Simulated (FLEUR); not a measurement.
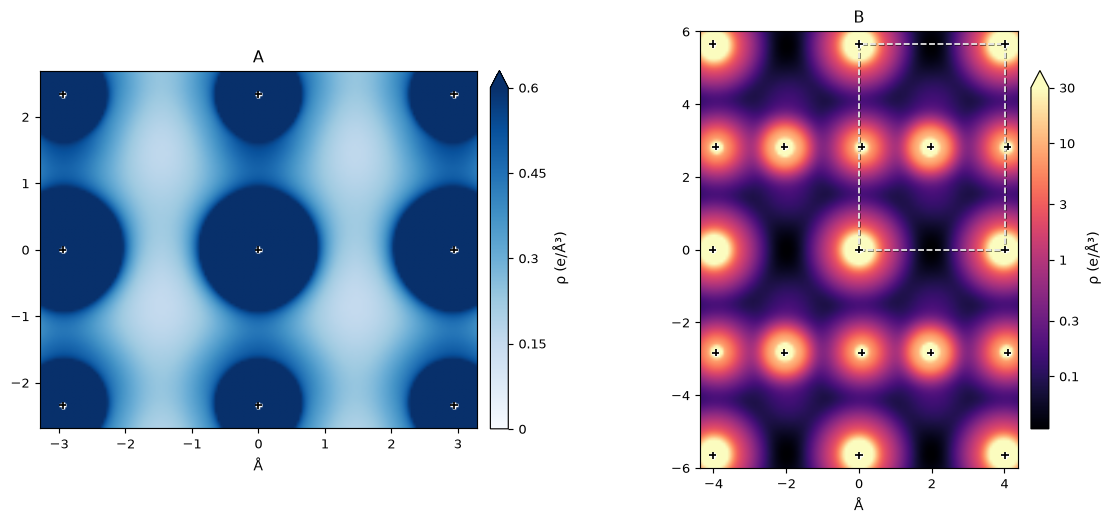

The electron density of 2 systems, each on a plane through atoms (crosses mark nuclei in the plane).

Method: Kohn-Sham DFT of a periodic cell, PBE, all-electron (FLEUR MaX-R8.1 (later development tree)).

System 1: BaTiO3, the (11̄0) plane of the conventional cell. Space group P4mm; not relaxed (largest force 0.3 eV/Å).

```xyz
5
Lattice="3.9998 0.0000 0.0000 0.0000 3.9998 0.0000 0.0000 0.0000 4.0180" Properties=species:S:1:pos:R:3 pbc="T T T"
Ba    0.0000    0.0000    0.0000
Ti    1.9999    1.9999    1.9688
O     0.0000    1.9999    2.0773
O     1.9999    0.0000    2.0773
O     1.9999    1.9999    0.0763
```

System 2: SiNi, the (010) plane of the conventional cell. Space group Pmmn; a cell that goes back to a database of computed crystals (as listed there, or changed since), not necessarily the ambient phase; spin-polarised.

Question: Which map belongs to which system?

Answer: Panel A is system 2, SiNi: the plane holds Ni and Si. Si–Ni (2.34 Å): ρ at the midpoint is about 0.49 e/Å³. Panel B is system 1, BaTiO3: the plane holds Ba, Ti and O. Ti–O (1.89 Å): ρ at the midpoint is about 0.85 e/Å³.

Of two timed runs behind this (PBE single point; inputs of 4 to 5 atoms), the shorter needed 8.6 min of wall time and the longer 20 min, on 1 to 4 threads or MPI ranks of Arm Neoverse V1 or Arm Neoverse V2. Launch command of the longer: `inpgen -f crystal.txt -profile precise; fleur_MPI`. The hosts were shared with other jobs.
